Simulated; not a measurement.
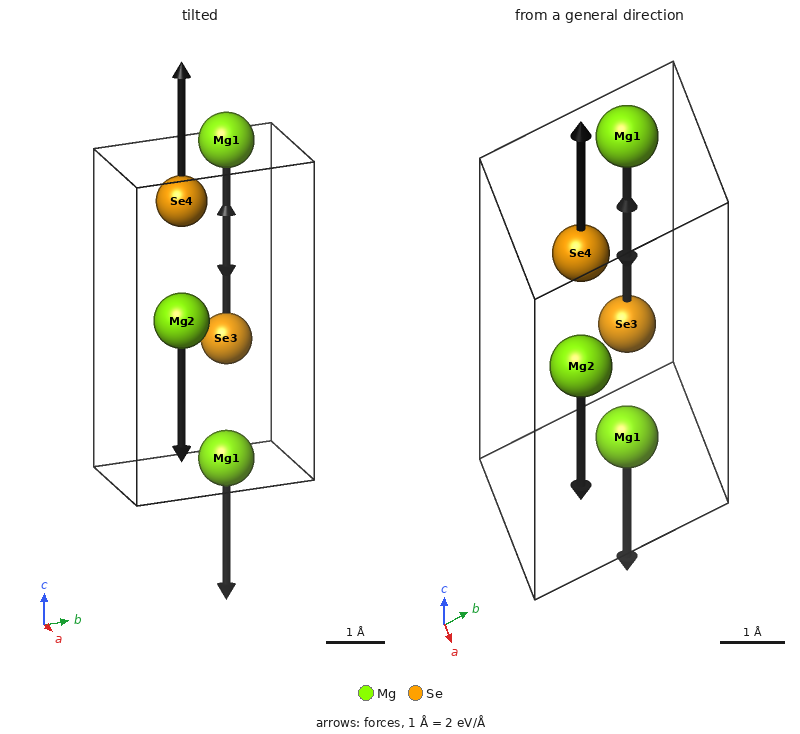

This spheres-only model is shown slightly off an axis and from a general direction. One simulation cell is framed, with atoms on its boundary repeated. The arrows are the computed forces on the atoms.

System: MgSe. Results below were computed with DFT PBEsol, scalar-relativistic, plane waves, PAW; the settings were a cutoff energy of 420 eV, the zone sampled with 6×6×4 points, Gaussian smearing of 0.02 eV, no spin polarisation.

Is the structure at rest?

Answer. No. The atoms still feel forces of up to about 4.1 eV/Å, far above a usual threshold of 0.01 to 0.03 eV/Å.

Find the atom with the largest force.

Answer. Mg1, Mg2, Se3 and Se4, about 4.1 eV/Å.

State the average force for each kind of atom.

Answer. Mean magnitudes: about Mg 4.1 eV/Å, Se 4.1 eV/Å.

The structure was taken from a structure listed in the Materials Project, with elements exchanged, so it need not be a known form of the compound. The cell was then strained or its atoms displaced on purpose. An electronic-structure calculation with the program was run on it.

Run time: the PBEsol single point behind this (4 atoms in its input) took 4.9 s of wall time on one thread (processor not recorded). The program was a development build.
